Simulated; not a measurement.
Input

```
crystal:
  lattice:
    - [-2.8252090207, 2.8252090207, 5.6635693201]
    - [2.8252090207, -2.8252090207, 5.6635693201]
    - [2.8252090207, 2.8252090207, -5.6635693201]
  atoms:
    - { symbol: Zn, position: [0.75, 0.25, 0.5] }
    - { symbol: Zn, position: [0.0, 0.0, 0.0] }
    - { symbol: Sn, position: [0.25, 0.75, 0.5] }
    - { symbol: Sn, position: [0.5, 0.5, 0.0] }
    - { symbol: P, position: [0.375, 0.3532624366, 0.4782624366] }
    - { symbol: P, position: [0.6467375634, 0.125, 0.0217375634] }
    - { symbol: P, position: [0.1032624366, 0.625, 0.9782624366] }
    - { symbol: P, position: [0.875, 0.8967375634, 0.5217375634] }
kpoints:
  mp_grid: { grid: [4, 4, 4] }
  band_path:
    path:
      - [0.0, 0.0, 0.0]
      - [0.0, 0.0, 0.5]
      - [0.25, 0.25, 0.25]
      - [0.0, 0.5, 0.0]
      - [0.5, 0.5, -0.5]
      - [0.3122100766, 0.6877899234, -0.3122100766]
      - [-0.3122100766, 0.3122100766, 0.3122100766]
      - [-0.1244201532, 0.1244201532, 0.5]
      - [0.5, 0.5, -0.1244201532]
    npoints: 1
hamiltonian:
  xc: pbe0
scf:
  occupations: { method: fixed }
  n_extra_bands: 6
output:
  forces: true
  stress: true
  eigenvalues: true
  write_density: true
  write_potential: true
  elf: true
  volumetric_format: npy
```

Below, planes, directions and counts refer to the conventional cell (a = 5.65 Å, b = 5.65 Å, c = 11.33 Å, α = 90.00°, β = 90.00°, γ = 90.00°).

Space group I-42d; a structure from a database of computed crystals, not necessarily the ambient phase; started from the database structure prototype, which need not be the ambient phase.

Computed with an electronic-structure code, DFT, PBE0, plane waves, PAW.

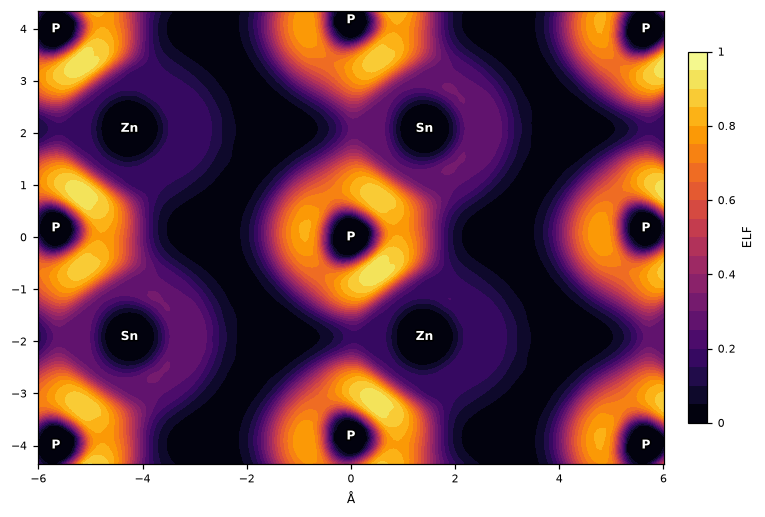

ZnSnP2. Electron localisation function on the (110) plane of the conventional cell.

> Interpret the plot.

- The section cuts through Zn, Sn and P sites.
- Zn–P (2.38 Å): the ELF peaks at about 0.95 in the valence shell of P, 0.7 Å from its nucleus, and is about 0.65 at the midpoint.
- Sn–P (2.52 Å): the ELF peaks at about 0.90 between the atoms: a shared electron pair.

Run time: the PBE0 single point behind this (8 atoms in its input) needed 74 s on one NVIDIA H100 GPU, with 2 threads of AMD EPYC 7R13 (Zen 3). The host was shared, and the program was a development build.
